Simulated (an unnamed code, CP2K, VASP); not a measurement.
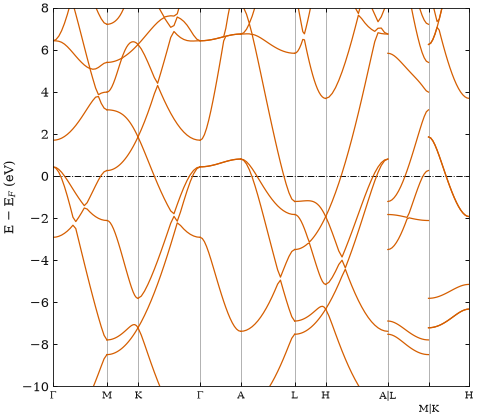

Band structure. Energies are counted from the Fermi level.

Which of these calculations gave it?
A. rocksalt LaP, space group Fm-3m, 2 atoms in the primitive cell (cubic a = 6.025 Å); PBEsol
B. RhPd, space group R-3m, 2 atoms in the primitive cell (a = 2.758 Å, c = 13.486 Å (hexagonal axes)); LDA
C. AlB2-type MgB₂, space group P6/mmm (No. 191), 3 atoms in the cell (a = 3.074 Å, c = 3.522 Å (hexagonal axes)); PBE

Answer. C. A metal: 3 bands cross the Fermi level along this path. Bands cross the Fermi level on Γ–M, K–Γ, A–L, H–A, L–M and K–H, and not on M–K, Γ–A and L–H. At H the nearest levels lie 1.93 eV below and 3.69 eV above the Fermi level. A hexagonal (primitive) lattice: the path Γ–M–K–Γ–A–L–H–A|L–M|K–H runs through the special points of its Brillouin zone.

Computed with VASP: PBE, VASP PAW PBE potentials, release 64 (Mg, B), no spin polarisation, no spin-orbit coupling, 9×9×6 k mesh, 520 eV cutoff, Gaussian smearing of 0.02 eV.

The k mesh is thin for a metal, so its Fermi level is uncertain. The cell was derived from a database entry in an earlier step, so it needn't be the measured one.

Time and hardware:

- VASP: 14 s of wall time on 1 core of an Intel Xeon 6975P-C (Granite Rapids), started by `mpirun -np 1 vasp_std > vasp.out`.

The time is that of one run on a host shared with other jobs, which can slow it. VASP's time is the sum of 2 launches, one after the other.
